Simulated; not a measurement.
Structure data:

```yaml
crystal:
  lattice:
    - [3.80198, 0.00000, 0.00000]
    - [-1.90099, 3.29261, 0.00000]
    - [0.00000, 0.00000, 14.07824]
  atoms:
    - { symbol: Si, position: [0.66667, 0.33333, 0.13984] }
    - { symbol: Si, position: [0.66667, 0.33333, 0.69311] }
    - { symbol: Si, position: [0.33333, 0.66667, 0.36320] }
    - { symbol: Si, position: [0.33333, 0.66667, 0.91648] }
    - { symbol: Si, position: [0.66667, 0.33333, 0.30689] }
    - { symbol: Si, position: [0.66667, 0.33333, 0.86016] }
    - { symbol: Si, position: [0.33333, 0.66667, 0.63680] }
    - { symbol: Si, position: [0.33333, 0.66667, 0.08352] }
```

Summarise the structure in words.

The element is silicon. Space group P-6m2 (No. 187), lattice primitive hexagonal. The cell holds eight atoms. The numbers of neighbours within bonding distance are Si 3 to 4 (mean 3.8). The contacts within bonding distance build Si layers parallel to (001).

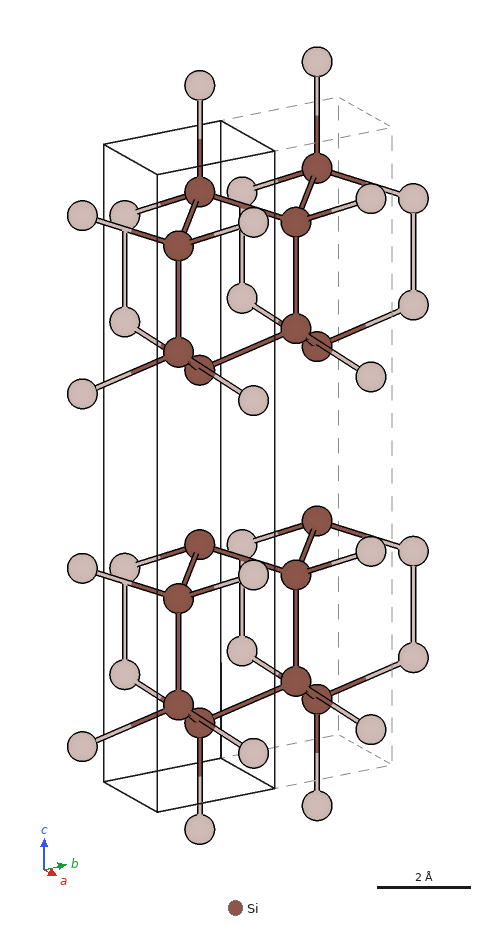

We look at a ball-and-stick model of the crystal slightly off an axis. The solid box is one conventional unit cell, and 1×2×1 cells are shown. The first bonded neighbours in the surrounding cells are also shown, in fainter colours.

The cell started as a structure listed in the Materials Project. The crystal was then opened or pressed together across a cut. The program was used for an electronic-structure calculation on it.

At this level of theory the run's own cell isn't at rest (forces up to 0.6 eV/Å), so its distances can differ from those at equilibrium, the more so the softer the solid.

The LDA single point behind this (8 atoms in its input) took 2.7 s on 2 threads of Intel Xeon 6975P-C (Granite Rapids), with a peak memory of 0.44 GiB. Launch command: `dft run input.yaml --threads 2 --pin off --max-ram 5120MiB --backend cpu --events-out ev --progress --plain --runs-dir out`. The host was shared, and the program was a development build.
